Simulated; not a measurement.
MgO

```
CELL_PARAMETERS angstrom
0.00000 6.09910 8.47876
-3.52132 0.00000 0.00000
0.00000 -6.09910 0.00000
ATOMIC_POSITIONS crystal
Mg 0.37633 0.50000 0.20966
Mg 0.87633 0.00000 0.20966
Mg 0.88205 0.50000 0.71539
Mg 0.38205 0.00000 0.71539
Mg 0.62919 0.50000 0.80107
Mg 0.12919 0.00000 0.80107
Mg 0.12919 0.50000 0.29065
Mg 0.62919 0.00000 0.29065
O 0.11863 0.50000 0.94934
O 0.61863 0.00000 0.94934
O 0.61863 0.50000 0.45459
O 0.11863 0.00000 0.45459
O 0.86894 0.50000 0.03561
O 0.36894 0.00000 0.03561
O 0.36832 0.50000 0.53499
O 0.86832 0.00000 0.53499
```

Space group Cm; a point of a scan over the structure, not its minimum; a cell that goes back to a database of computed crystals (as listed there, or changed since), not necessarily the ambient phase; not relaxed (largest force 0.9 eV/Å); PAW files of the earlier set (soft_1).

Computed with an electronic-structure code, DFT PBE, scalar-relativistic, plane waves, PAW.

### What will maps of the valence pseudo-density and electron localisation function show?

Mg–O (2.03 Å): ρ is about 0.39 e/Å³ halfway; the ELF peaks at about 0.85 in the valence shell of O, 0.6 Å from its nucleus, and is about 0.35 at the midpoint; a closed-shell, largely ionic contact.
Mg–O (2.03 Å): ρ is about 0.39 e/Å³ halfway; the ELF peaks at about 0.85 in the valence shell of O, 0.6 Å from its nucleus, and is about 0.35 at the midpoint; an ionic contact with no shared pair.

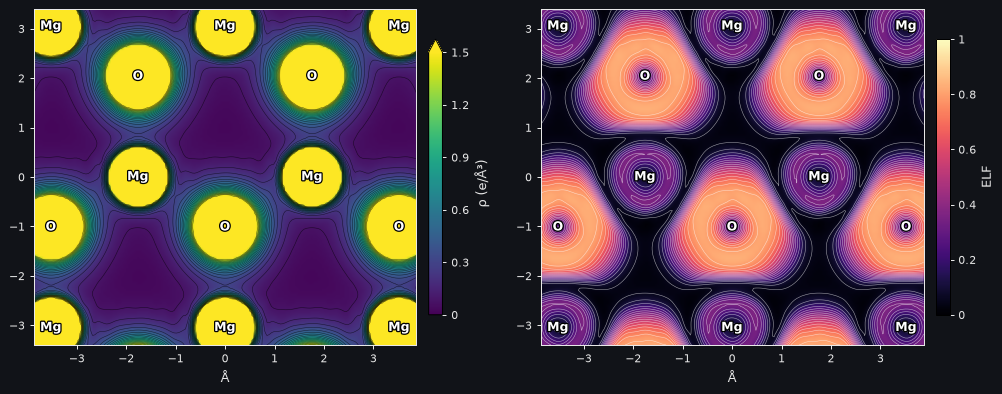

Computed valence pseudo-density and electron localisation function on the (100) plane of the conventional cell, in this order. 

Cost: the PBE single point behind this (8 atoms in its input) took 1.7 min (wall time) on 2 threads of Arm Neoverse N1, with a peak memory of 0.7 GiB. Command: `dft run input.yaml --threads 2 --pin off --max-ram 4096MiB --backend cpu --events-out ev --progress --plain --runs-dir out`. The host was shared, and the program was a development build.
